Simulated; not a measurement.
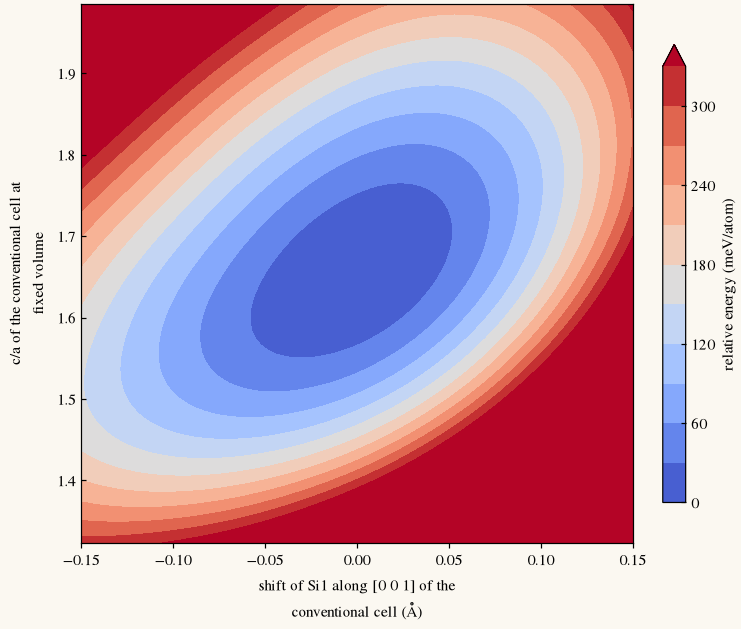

Energy landscape of Si (P6_3/mmc, No. 194; 4 atoms in the cell). 
- The energy is mapped over a free internal coordinate and the cell.
- Coordinates scanned: (1) shift of Si1 along [0 0 1] of the conventional cell, Cartesian (0 0 1), its symmetry partners moved as symmetry demands (measured in the relaxed cell); (2) c/a of the conventional cell at fixed volume.
- Nothing is relaxed (all other coordinates fixed).
- The grid has 11 × 11 points.
- Points are written as (first, second).
- All energies are given in meV/atom relative to the lowest grid point.
- The band gap closes in part of the range.
- Level of theory: DFT LDA, scalar-relativistic, plane waves, PAW. Settings: cutoff 420 eV, k-mesh 12×12×6 in the order of the run's cell vectors, gaussian smearing 0.03 eV, no spin polarisation.

Drawn: filled contours, one colour for all values above the top of the scale. Between grid points the surface is interpolated. 

### Describe this landscape.

The lowest grid point is at (0.00 Å, 1.654). It is the only kind of minimum in the scanned range. The highest grid point, (0.15 Å, 1.323), lies 1851 meV/atom above the lowest. Round the minimum the valley is somewhat tilted: raising the first coordinate shifts the best value of the second coordinate upwards (coupling k₁₂/√(k₁₁k₂₂) about −0.5).

Grid values (meV/atom):

```tsv
second ↓, first →	−0.15	−0.12	−0.09	−0.06	−0.03	0.00	0.03	0.06	0.09	0.12	0.15
1.985	597	516	439	369	306	259	231	224	239	276	336
1.919	501	424	349	281	222	180	157	154	176	223	295
1.853	414	339	266	200	146	108	91	97	127	186	272
1.786	333	261	192	131	83	52	42	57	99	170	276
1.720	260	193	131	77	36	14	14	40	96	185	311
1.654	204	142	87	42	11	0	13	54	127	237	388
1.588	167	113	66	32	14	16	45	105	200	336	519
1.522	152	109	75	54	51	71	120	202	325	493	713
1.456	168	137	118	114	131	172	246	358	515	722	988
1.389	222	206	205	223	263	333	438	586	784	1039	1361
1.323	312	321	344	387	458	562	706	899	1148	1462	1851
```

Each point was launched as `dft run input.yaml --threads 2 --pin off --max-ram 4096MiB --backend cpu --events-out ev --progress --plain --runs-dir out`. The whole map (121 points run) took 8.5 min on 2 threads of Arm Neoverse N1, on a shared host.

PAW datasets: the set soft_1.
